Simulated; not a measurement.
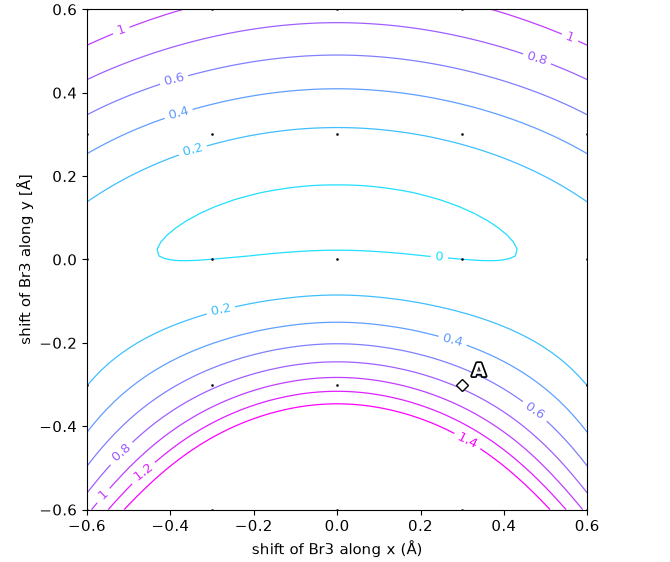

HBr (Cmc2_1, No. 36; 4 atoms in the cell). 
- Atom Br3 is moved over a plane while all other atoms and the cell stay fixed (its periodic images move with it) (x along [1 0 0], y along [0 −1 0], z along [0 0 −1] of the conventional cell).
- First axis: shift of Br3 along x. Second axis: shift of Br3 along y.
- The scan uses a 5 × 5 grid; 15 points were computed and 10 follow by symmetry.
- Energies are in eV per cell, from the lowest grid point.
- The reference cell is the one listed in the database, not relaxed at this level.
- These are results of DFT LDA, scalar-relativistic, plane waves, PAW, not measurements. Settings: cutoff 420 eV, k-mesh 6×6×4 in the order of the run's cell vectors, gaussian smearing 0.05 eV, no spin polarisation.

Drawn: contour lines labelled in eV (none above 1.4), dots at the grid points, the point A. Between grid points the surface is interpolated.

Is A at rest? If not, where is it pushed?

Answer. A, at shift of Br3 along x = 0.3 Å, shift of Br3 along y = −0.3 Å, is not a stationary point. The computed force is 5 eV/Å in the plane, pointing up and right in the picture (components 2.0 and 4.6 eV/Å).
